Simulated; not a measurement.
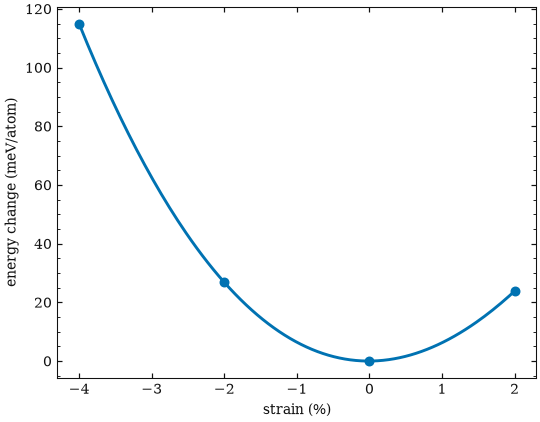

Plotted: energy change against strain.

Computed with an electronic-structure code: energy, stress and cell of a relaxed crystal along a series of strains, atoms and what the cell freedom names relaxed within the symmetry; plane waves with PAW datasets, Γ-centred k mesh; energies extrapolated to zero smearing. Level: PBEsol, no spin polarisation.

> For which of these solids was it computed?
A. ZrSi₂, Cmcm (No. 63), 16.3 Å³/atom, strain kind isotropic
B. W₃N₄, Pm-3m (No. 221), 10.4 Å³/atom, strain kind biaxial ab
C. AlCu₃, Fm-3m (No. 225), 12.0 Å³/atom, strain kind shear ca

A, ZrSi₂: energy change from 0 meV/atom to 115 meV/atom. The others give: AlCu₃, energy change from 0.00 meV/atom to 3.02 meV/atom; W₃N₄, energy change from 0.00 meV/atom to 22.31 meV/atom.

Timing: 13 timed runs behind this (inputs of 4 to 12 atoms) took 2.7 s to 6.1 min of wall time each (median 74 s), on 1 to 2 threads of Arm Neoverse V1 or Arm Neoverse V2. The hosts were shared, and the program was a development build.
